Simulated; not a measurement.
**Ti₁₆H₂O: geometry relaxation (part 1 of 3)**

- system: Ti₁₆H₂O (slab, 19 atoms in the cell)
- method: DFT PBE+D3(BJ), scalar-relativistic, plane waves, PAW, no spin polarisation

The structure derives from an entry of the Crystallography Open Database. The input holds or restrains some coordinates. It belongs to a series of runs on one base structure; here: 1 H2O a cell, donor, over a top Ti site.

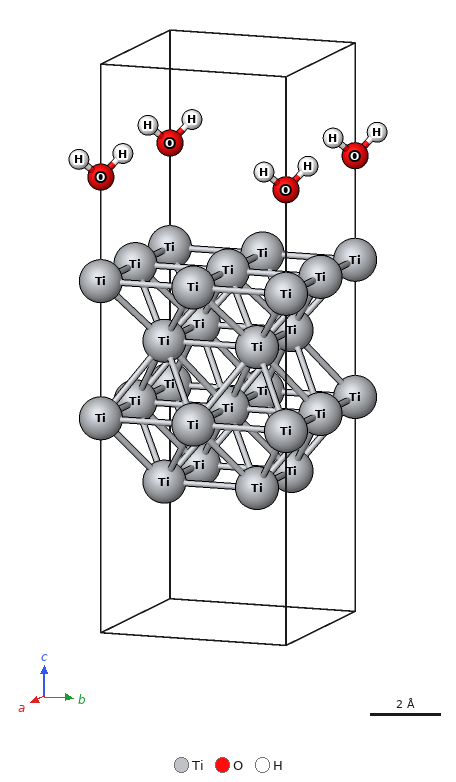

*The starting structure (ball-and-stick view of the cell of the calculation, with the vacuum cut short, seen slightly off an axis). An atom can appear more than once, as a periodic image.*

### Key numbers

- outcome: converged under the restraints of the input
- electrons treated: 200
- free energy: −40594.0482 eV
- work function, top face: 2.70 eV
- work function, bottom face: 4.12 eV
- Fermi energy: 2.686 eV
- gap on the k-point mesh: none (metallic)
- final volume: 804.19 Å³
- work function (upper face): 2.70 eV
- largest force (length of the vector) at the end, held atoms and coordinates included: 0.556 eV/Å
- hardware: 4 threads of Arm Neoverse V1, 24 GiB of memory available, shared host
- wall time: 8.6 min (CPU time 33 min)
- peak memory: 2.3 GiB

### Remarks

Warnings of the run: the exchange-correlation potential is rough where the density is thin.

### Input file
```yaml
crystal:
  lattice:
    - [5.7102790045, 0.0, 0.0]
    - [0.0, 5.7102790045, 0.0]
    - [0.0, 0.0, 24.6628655098]
  atoms:
    - { symbol: Ti, position: [0.25, 0.25, 0.3243743107] }
    - { symbol: Ti, position: [0.25, 0.75, 0.3243743107] }
    - { symbol: Ti, position: [0.75, 0.25, 0.3243743107] }
    - { symbol: Ti, position: [0.75, 0.75, 0.3243743107] }
    - { symbol: Ti, position: [0.5, 0.5, 0.4062337566] }
    - { symbol: Ti, position: [0.5, 0.0, 0.4062337566] }
    - { symbol: Ti, position: [0.0, 0.5, 0.4062337566] }
    - { symbol: Ti, position: [0.0, 0.0, 0.4062337566] }
    - { symbol: Ti, position: [0.75, 0.75, 0.4923200154] }
    - { symbol: Ti, position: [0.75, 0.25, 0.4923200154] }
    - { symbol: Ti, position: [0.25, 0.75, 0.4923200154] }
    - { symbol: Ti, position: [0.25, 0.25, 0.4923200154] }
    - { symbol: Ti, position: [0.0, 0.0, 0.5697402633] }
    - { symbol: Ti, position: [0.0, 0.5, 0.5697402633] }
    - { symbol: Ti, position: [0.5, 0.0, 0.5697402633] }
    - { symbol: Ti, position: [0.5, 0.5, 0.5697402633] }
    - { symbol: O, position: [0.0, 0.0, 0.6938134371] }
    - { symbol: H, position: [-0.113916198, 0.0763420872, 0.7183929005] }
    - { symbol: H, position: [0.113916198, -0.0763420872, 0.7183929005] }
basis:
  ecutwfc: 420
kpoints:
  mp_grid: { grid: [4, 4, 1] }
hamiltonian:
  xc: pbe
  dispersion: d3bj
scf:
  occupations: { method: gaussian, width: 0.1 }
output:
  forces: true
  eigenvalues: true
  write_density: true
  write_potential: true
  elf: true
  volumetric_format: npy
relax:
  adjacent_minimum: "off"
  f_tol: 0.04
  max_steps: 100
  constraints: [{ sites: [0, 1, 2, 3, 4, 5, 6, 7] }]
efield:
  axis: 3
  dipole_correction: true
  ramp_width: 0.04
```

Launched with:
```bash
dft run input.yaml --threads 4 --pin off --max-ram 10240MiB --backend cpu --events-out ev --progress --plain --runs-dir out
```

### The program's output
```
Engine: dft, aarch64-unknown-linux-gnu
Pseudopotentials: kind: paw
Pseudopotential: Ti, paw, valence charge 12, recommended cutoff 420 eV (normal), Ti.paw
Pseudopotential: O, paw, valence charge 6, recommended cutoff 420 eV (normal), O.paw
Pseudopotential: H, paw, valence charge 1, recommended cutoff 420 eV (normal), H.paw
Functional definition: PBE
  parameter kappa = 0.804
  parameter beta = 0.06672455060314922
  exchange = pbe_x(kappa = kappa, mu = beta*pi^2/3)
  correlation = pbe_c(beta = beta)
Crystal: 19 atoms, lattice volume = 804.189 Å³
Basis set: ecut = 420 eV, 15807 PW (Γ), exchange–correlation on 80×80×360 points (8 copies of the dense FFT grid, shifted against one another)
Bands: 120, of which v1, the nominal top of the filled ones, is band 100 counted from 1 (99 counted from 0)
Symmetry: 2 space group operations
Space group: P2 (ITA 3), of the structure as read, at distance tolerance 9.3e-5 Å
k-points: 10 of 16
Non-local potential: Ti, projectors of the file, l = 0: 3, l = 1: 2, l = 2: 3, l = 3: 1
Non-local potential: O, projectors of the file, l = 0: 2, l = 1: 2, l = 2: 1
Non-local potential: H, projectors of the file, l = 0: 2, l = 1: 1
PAW form: soft (Blöchl's): semilocal exchange-correlation on the pseudo side does not see the compensation charge
PAW one-centre angular grid: Ti, 590 points (default); XC on 64 Gauss nodes
PAW one-centre angular grid: O, 110 points (default); XC on 64 Gauss nodes
PAW one-centre angular grid: H, 110 points (default); XC on 64 Gauss nodes
Initial density: superposition of atomic densities (neutral atoms: chi_scale 0, normalization atom), corrected by the library's trained network
Initial wavefunctions: pseudopotential atomic-orbital guess
Functional: x = pbe(κ = 0.804, μ = 0.2195149727645171), c = pbe(β = 0.06672455060314922)
SCF iter   1: F=—  HF=-40593.582386 eV  |F-HF|=—  |Δ(HF+E_count)|=         —  Δρ=3.70e-3  dr2=4.30e-1  ethr=1.77e-3  p=0.161 e·Å  D=3.63e-2 V/Å  ΔV_dip=-0.90 eV  dr2_dipole=6.84e-2  V_vac-E_F(+/−)=2.91/3.81 eV  ⟨swp⟩=9.9  Hψ=5749  notcnv=0
efield: sawtooth ramp at fractional position 0.0014 (placed from the atoms, in the widest stretch of the axis that holds none; the zero of the levels goes with the place), width 0.0400; the density the first Hamiltonian is built on has a dipole p = 0.161 e·Å; the dipole correction subtracts the counter field D = 3.63e-2 V/Å, which shifts the + side's vacuum level by -0.90 eV against the − side's; the planar-averaged density in the ramp window peaks in size at 1.2e-4 e/Å³
preconditioner: auto → LDOS  [metal: Δε(μ)=0.028 eV  Ē_g=2.655 eV  σ=0.100 eV  W_gap=0.16  n_scr=120 (ndim 8)  ℏωp=11.0 eV  f_vac=0.556  D(μ)=42.51/eV (n_scr^D=388)  β→1.0]
SCF iter   2: F=—  HF=-40593.569903 eV  |F-HF|=—  |Δ(HF+E_count)|=   1.25e-2  Δρ=1.90e-3  dr2=6.38e-2  ethr=2.15e-4  p=0.245 e·Å  D=5.52e-2 V/Å  ΔV_dip=-1.36 eV  dr2_dipole=7.79e-4  V_vac-E_F(+/−)=2.66/4.02 eV  ⟨swp⟩=2.1  Hψ=1884  notcnv=0  defer=13
SCF iter   3: F=—  HF=-40593.580027 eV  |F-HF|=—  |Δ(HF+E_count)|=   1.01e-2  Δρ=1.16e-3  dr2=4.63e-2  ethr=3.19e-5  p=0.265 e·Å  D=5.96e-2 V/Å  ΔV_dip=-1.47 eV  dr2_dipole=7.92e-3  V_vac-E_F(+/−)=2.58/4.04 eV  ⟨swp⟩=2.5  Hψ=1582  notcnv=0  defer=13
SCF iter   4: F=—  HF=-40593.577537 eV  |F-HF|=—  |Δ(HF+E_count)|=   2.49e-3  Δρ=5.44e-4  dr2=1.78e-2  ethr=2.31e-5  p=0.271 e·Å  D=6.11e-2 V/Å  ΔV_dip=-1.51 eV  dr2_dipole=3.61e-3  V_vac-E_F(+/−)=2.56/4.07 eV  ⟨swp⟩=2.0  Hψ=1519  notcnv=0  defer=13
SCF iter   5: F=—  HF=-40593.578199 eV  |F-HF|=—  |Δ(HF+E_count)|=   6.62e-4  Δρ=3.66e-4  dr2=1.87e-3  ethr=8.88e-6  p=0.285 e·Å  D=6.41e-2 V/Å  ΔV_dip=-1.58 eV  dr2_dipole=3.51e-5  V_vac-E_F(+/−)=2.52/4.10 eV  ⟨swp⟩=2.0  Hψ=1576  notcnv=0  defer=6
SCF iter   6: F=—  HF=-40593.578105 eV  |F-HF|=—  |Δ(HF+E_count)|=   9.41e-5  Δρ=7.84e-5  dr2=1.36e-4  ethr=9.35e-7  p=0.285 e·Å  D=6.41e-2 V/Å  ΔV_dip=-1.58 eV  dr2_dipole=3.96e-6  V_vac-E_F(+/−)=2.52/4.10 eV  ⟨swp⟩=2.1  Hψ=1549  notcnv=0  defer=6
SCF iter   7: F=-40593.578147 eV  HF=-40593.578153 eV  |F-HF|=5.67e-6  |Δ(HF+E_count)|=   4.81e-5  Δρ=3.67e-5  dr2=3.08e-5  ethr=2.00e-8  p=0.285 e·Å  D=6.41e-2 V/Å  ΔV_dip=-1.58 eV  dr2_dipole=2.40e-9  V_vac-E_F(+/−)=2.52/4.10 eV  ⟨swp⟩=31.2  Hψ=12931  notcnv=0
SCF 1 converged in 7 iterations: F = -40593.578147 eV  dr2 = 3.08e-5
  Residual-converged pass: ⟨swp⟩=1.2  Hψ=1248  notcnv=0  max |occ|·‖R‖ = 6.9e-9 eV (tolerance 1.0e-8 eV)  dr2=3.08e-5  dr2_onsite=6.62e-7  max |Δocc| = 7.4e-11
  greatest PAW one-centre occupation: 0.999 electrons in one spin orbital (limit 2), on the Ti atom at site 10 (counted from 0), in its partial waves of l = 0
relax step   1: F+E_penalty+E_count = -40593.57814740 eV  Δ(F+E_penalty+E_count) = +0.000e0 eV  max|allowed force component| = 7.903e-1 eV/Å  Δτ_max = 0.0000 Å  (7 SCF iters, dr2 threshold 4.00e-5 eV, accepted)
Initial density: handed on by an earlier stage of this run
Initial wavefunctions: those handed on with the density
iter 1 solved again at ethr=7.18e-4 eV; its pass at ethr=3.10e-3 eV (dr2=1.44e0 eV) is discarded
SCF iter   1: F=—  HF=-40593.784459 eV  |F-HF|=—  |Δ(HF+E_count)|=         —  Δρ=1.06e-2  dr2=1.48e0  ethr=7.18e-4  p=0.285 e·Å  D=6.41e-2 V/Å  ΔV_dip=-1.58 eV  dr2_dipole=1.95e-2  V_vac-E_F(+/−)=2.51/4.09 eV  ⟨swp⟩=1.0  Hψ=4174  notcnv=0  defer=17
efield: sawtooth ramp at fractional position 0.0014 (handed on by an earlier solve), width 0.0400; the density the first Hamiltonian is built on has a dipole p = 0.285 e·Å; the dipole correction subtracts the counter field D = 6.41e-2 V/Å, which shifts the + side's vacuum level by -1.58 eV against the − side's; the planar-averaged density in the ramp window peaks in size at 7.8e-6 e/Å³
preconditioner: auto → LDOS  [metal: Δε(μ)=0.011 eV  Ē_g=2.677 eV  σ=0.100 eV  W_gap=0.06  n_scr=120 (ndim 8)  ℏωp=11.0 eV  f_vac=0.555  D(μ)=40.42/eV (n_scr^D=370)  β→1.0]
SCF iter   2: F=—  HF=-40593.747351 eV  |F-HF|=—  |Δ(HF+E_count)|=   3.71e-2  Δρ=3.17e-3  dr2=1.16e-1  ethr=7.18e-4  p=0.313 e·Å  D=7.04e-2 V/Å  ΔV_dip=-1.74 eV  dr2_dipole=1.58e-6  V_vac-E_F(+/−)=2.38/4.11 eV  ⟨swp⟩=3.0  Hψ=1964  notcnv=0  defer=17
SCF iter   3: F=—  HF=-40593.734539 eV  |F-HF|=—  |Δ(HF+E_count)|=   1.28e-2  Δρ=1.22e-3  dr2=5.53e-2  ethr=5.79e-5  p=0.303 e·Å  D=6.81e-2 V/Å  ΔV_dip=-1.68 eV  dr2_dipole=1.48e-2  V_vac-E_F(+/−)=2.43/4.11 eV  ⟨swp⟩=3.0  Hψ=2544  notcnv=0  defer=26
SCF iter   4: F=—  HF=-40593.734429 eV  |F-HF|=—  |Δ(HF+E_count)|=   1.10e-4  Δρ=6.41e-4  dr2=2.06e-2  ethr=2.76e-5  p=0.301 e·Å  D=6.78e-2 V/Å  ΔV_dip=-1.67 eV  dr2_dipole=5.59e-3  V_vac-E_F(+/−)=2.44/4.11 eV  ⟨swp⟩=2.0  Hψ=1400  notcnv=0  defer=26
SCF iter   5: F=—  HF=-40593.734011 eV  |F-HF|=—  |Δ(HF+E_count)|=   4.18e-4  Δρ=3.15e-4  dr2=3.04e-3  ethr=1.03e-5  p=0.301 e·Å  D=6.77e-2 V/Å  ΔV_dip=-1.67 eV  dr2_dipole=7.38e-4  V_vac-E_F(+/−)=2.45/4.12 eV  ⟨swp⟩=2.0  Hψ=1431  notcnv=0  defer=26
SCF iter   6: F=—  HF=-40593.733882 eV  |F-HF|=—  |Δ(HF+E_count)|=   1.29e-4  Δρ=7.27e-5  dr2=9.92e-5  ethr=1.52e-6  p=0.301 e·Å  D=6.77e-2 V/Å  ΔV_dip=-1.67 eV  dr2_dipole=1.32e-6  V_vac-E_F(+/−)=2.45/4.12 eV  ⟨swp⟩=2.3  Hψ=1935  notcnv=0  defer=26
SCF iter   7: F=-40593.733872 eV  HF=-40593.733890 eV  |F-HF|=1.79e-5  |Δ(HF+E_count)|=   8.06e-6  Δρ=2.69e-5  dr2=2.44e-5  ethr=1.95e-8  p=0.301 e·Å  D=6.77e-2 V/Å  ΔV_dip=-1.67 eV  dr2_dipole=2.73e-6  V_vac-E_F(+/−)=2.45/4.12 eV  ⟨swp⟩=34.3  Hψ=13526  notcnv=0
SCF 2 converged in 7 iterations: F = -40593.733872 eV  dr2 = 2.44e-5
relax step   2: F+E_penalty+E_count = -40593.73387230 eV  Δ(F+E_penalty+E_count) = -1.557e-1 eV  max|allowed force component| = 3.586e-1 eV/Å  Δτ_max = 0.1933 Å  (7 SCF iters, dr2 threshold 3.90e-5 eV, accepted)
[... from here on the SCF iterations and repeated set-up lines of each step are left out, up to the last step ...]
SCF 3 converged in 7 iterations: F = -40593.870324 eV  dr2 = 7.83e-6
relax step   3: F+E_penalty+E_count = -40593.87032385 eV  Δ(F+E_penalty+E_count) = -1.365e-1 eV  max|allowed force component| = 3.430e-1 eV/Å  Δτ_max = 0.1901 Å  (7 SCF iters, dr2 threshold 8.04e-6 eV, accepted)
SCF 4 converged in 7 iterations: F = -40593.961144 eV  dr2 = 2.21e-5
relax step   4: F+E_penalty+E_count = -40593.96114361 eV  Δ(F+E_penalty+E_count) = -9.082e-2 eV  max|allowed force component| = 4.062e-1 eV/Å  Δτ_max = 0.1951 Å  (7 SCF iters, dr2 threshold 2.42e-5 eV, accepted)
SCF 5 converged in 7 iterations: F = -40594.029626 eV  dr2 = 8.65e-5
relax step   5: F+E_penalty+E_count = -40594.02962594 eV  Δ(F+E_penalty+E_count) = -6.848e-2 eV  max|allowed force component| = 1.693e-1 eV/Å  Δτ_max = 0.1947 Å  (7 SCF iters, dr2 threshold 1.00e-4 eV, accepted)
SCF 6 converged in 8 iterations: F = -40594.038083 eV  dr2 = 2.30e-6
relax step   6: F+E_penalty+E_count = -40594.03808307 eV  Δ(F+E_penalty+E_count) = -8.457e-3 eV  max|allowed force component| = 6.124e-1 eV/Å  Δτ_max = 0.1023 Å  (8 SCF iters, dr2 threshold 4.98e-6 eV, accepted)
SCF 7 converged in 5 iterations: F = -40594.044276 eV  dr2 = 3.22e-5
relax step   7: F+E_penalty+E_count = -40594.04427594 eV  Δ(F+E_penalty+E_count) = -6.193e-3 eV  max|allowed force component| = 2.051e-2 eV/Å  Δτ_max = 0.0611 Å  (5 SCF iters, dr2 threshold 6.52e-5 eV, accepted)
SCF 8 converged in 5 iterations: F = -40594.044303 eV  dr2 = 5.39e-8
relax step   8: F+E_penalty+E_count = -40594.04430261 eV  Δ(F+E_penalty+E_count) = -2.667e-5 eV  max|allowed force component| = 1.988e-2 eV/Å  Δτ_max = 0.0000 Å  (5 SCF iters, accepted)
SCF 9 converged in 9 iterations: F = -40594.038483 eV  dr2 = 3.26e-8
relax step   9: F+E_penalty+E_count = -40594.03848330 eV  Δ(F+E_penalty+E_count) = +5.819e-3 eV  max|allowed force component| = 5.595e-1 eV/Å  Δτ_max = 0.1382 Å  (9 SCF iters, rejected (line search))
SCF 10 converged in 9 iterations: F = -40594.045067 eV  dr2 = 2.57e-8
relax step  10: F+E_penalty+E_count = -40594.04506727 eV  Δ(F+E_penalty+E_count) = -7.647e-4 eV  max|allowed force component| = 1.225e-1 eV/Å  Δτ_max = 0.0684 Å  (9 SCF iters, accepted)
SCF 11 converged in 5 iterations: F = -40594.045364 eV  dr2 = 8.90e-6
relax step  11: F+E_penalty+E_count = -40594.04536423 eV  Δ(F+E_penalty+E_count) = -2.970e-4 eV  max|allowed force component| = 2.268e-1 eV/Å  Δτ_max = 0.0800 Å  (5 SCF iters, dr2 threshold 1.41e-5 eV, accepted)
SCF 12 converged in 4 iterations: F = -40594.047227 eV  dr2 = 3.75e-5
relax step  12: F+E_penalty+E_count = -40594.04722719 eV  Δ(F+E_penalty+E_count) = -1.863e-3 eV  max|allowed force component| = 1.291e-1 eV/Å  Δτ_max = 0.0792 Å  (4 SCF iters, dr2 threshold 5.15e-5 eV, accepted)
SCF 13 converged in 5 iterations: F = -40594.048229 eV  dr2 = 1.63e-6
relax step  13: F+E_penalty+E_count = -40594.04822950 eV  Δ(F+E_penalty+E_count) = -1.002e-3 eV  max|allowed force component| = 4.966e-3 eV/Å  Δτ_max = 0.0359 Å  (5 SCF iters, dr2 threshold 5.40e-6 eV, accepted)
iter 1 solved again at ethr=8.39e-10 eV; its pass at ethr=3.10e-3 eV (dr2=1.68e-6 eV) is discarded
SCF iter   1: F=—  HF=-40594.048748 eV  |F-HF|=—  |Δ(HF+E_count)|=         —  Δρ=1.03e-5  dr2=1.67e-6  ethr=8.39e-10  p=0.256 e·Å  D=5.76e-2 V/Å  ΔV_dip=-1.42 eV  dr2_dipole=1.38e-7  V_vac-E_F(+/−)=2.70/4.12 eV  ⟨swp⟩=2.0  Hψ=2850  notcnv=0
efield: sawtooth ramp at fractional position 0.0014 (handed on by an earlier solve), width 0.0400; the density the first Hamiltonian is built on has a dipole p = 0.256 e·Å; the dipole correction subtracts the counter field D = 5.76e-2 V/Å, which shifts the + side's vacuum level by -1.42 eV against the − side's; the planar-averaged density in the ramp window peaks in size at 8.3e-6 e/Å³
preconditioner: auto → LDOS  [metal: Δε(μ)=0.004 eV  Ē_g=2.800 eV  σ=0.100 eV  W_gap=0.03  n_scr=120 (ndim 8)  ℏωp=11.0 eV  f_vac=0.558  D(μ)=39.58/eV (n_scr^D=346)  β→1.0]
SCF iter   2: F=—  HF=-40594.048230 eV  |F-HF|=—  |Δ(HF+E_count)|=   5.18e-4  Δρ=7.33e-6  dr2=6.51e-7  ethr=8.37e-10  p=0.256 e·Å  D=5.76e-2 V/Å  ΔV_dip=-1.42 eV  dr2_dipole=1.17e-9  V_vac-E_F(+/−)=2.70/4.12 eV  ⟨swp⟩=3.0  Hψ=2385  notcnv=0
SCF iter   3: F=—  HF=-40594.048231 eV  |F-HF|=—  |Δ(HF+E_count)|=   1.52e-7  Δρ=3.99e-6  dr2=2.64e-7  ethr=3.25e-10  p=0.256 e·Å  D=5.76e-2 V/Å  ΔV_dip=-1.42 eV  dr2_dipole=2.82e-8  V_vac-E_F(+/−)=2.70/4.12 eV  ⟨swp⟩=2.0  Hψ=2017  notcnv=0
SCF iter   4: F=-40594.048231 eV  HF=-40594.048231 eV  |F-HF|=8.84e-9  |Δ(HF+E_count)|=   2.89e-8  Δρ=1.33e-6  dr2=2.02e-8  ethr=5.00e-11  p=0.256 e·Å  D=5.76e-2 V/Å  ΔV_dip=-1.42 eV  dr2_dipole=2.43e-10  V_vac-E_F(+/−)=2.70/4.12 eV  ⟨swp⟩=10.8  Hψ=8532  notcnv=0
SCF 14 converged in 4 iterations: F = -40594.048231 eV  dr2 = 2.02e-8
relax step  14: F+E_penalty+E_count = -40594.04823058 eV  Δ(F+E_penalty+E_count) = -1.083e-6 eV  max|allowed force component| = 5.192e-3 eV/Å  Δτ_max = 0.0000 Å  (4 SCF iters, accepted)
```

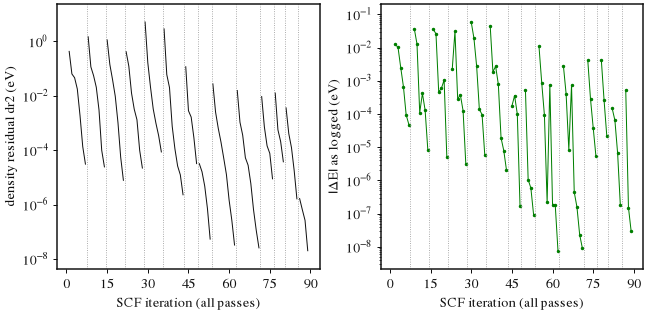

*Convergence of the self-consistent field: density residual dr2 and size of the energy change against the SCF iteration. The dotted lines part the SCF passes of the relaxation: geometry steps, rejected trials and re-solves on a re-selected basis.*

The 14 passes take 4 to 9 iterations each, 89 in all.

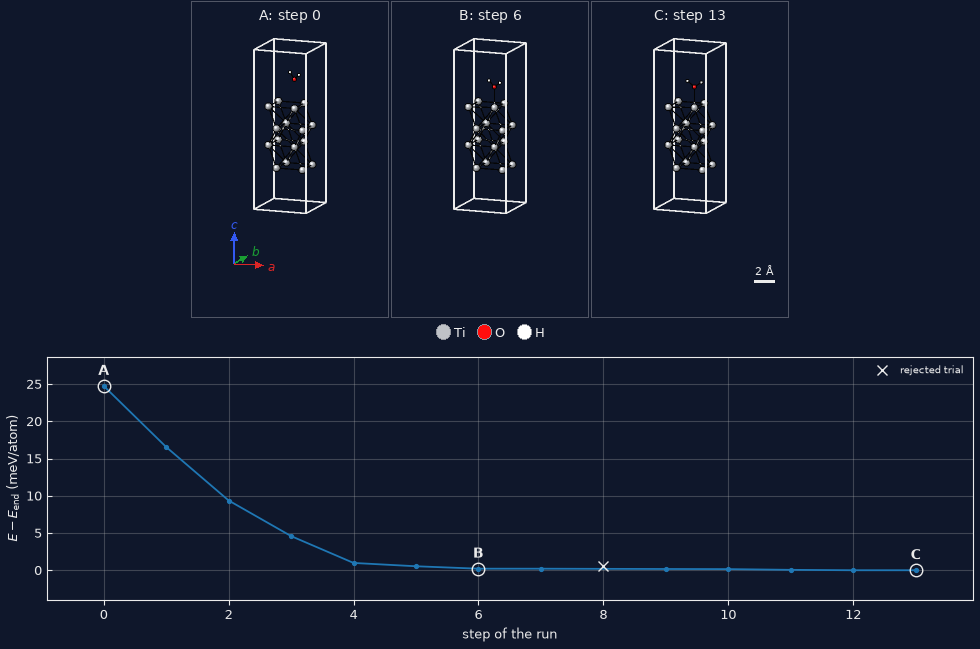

*Frames of the restrained relaxation (ball-and-stick view of the cell of the calculation, with the vacuum cut short (origin shifted), seen slightly off an axis) above the curves, on which the letters mark them (the first geometry is step 0 here and step 1 in the log).*

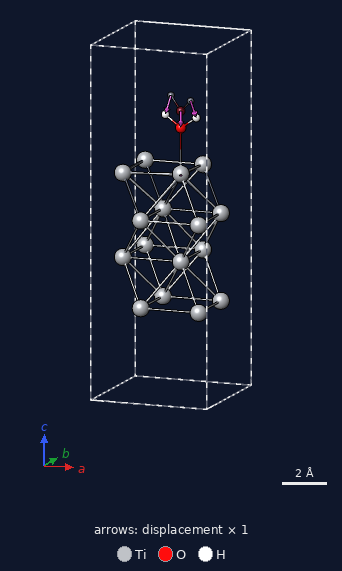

*Start (faint) and end (solid) with the displacements as pink arrows, at true length (ball-and-stick view of the cell of the calculation, with the vacuum cut short (origin shifted), seen slightly off an axis).*

The largest moves, 0.92 Å, are those of H18 and H19. Largest moves by element: H 0.92 Å, O 0.79 Å, Ti 0.10 Å. The cell stays as it was. Distances before and after: Ti13–O17 3.060 → 2.169 Å, Ti10–Ti13 2.779 → 2.861 Å, Ti10–Ti15 2.779 → 2.748 Å, O17–H18 0.990 → 0.976 Å. New near contacts form: Ti13–O17 (3.06 → 2.17 Å). Among the angles that change: H18–O17–H19 104.5° → 111.5°. After 13 geometry steps the energy has fallen by 24.7 meV per atom. The largest force component left free by the constraints goes from 0.79 to 0.0052 eV/Å. The line search rejected the trial step at point 8 (counted from 0) and went back. (Atoms are counted from 1 in the order of the input.)
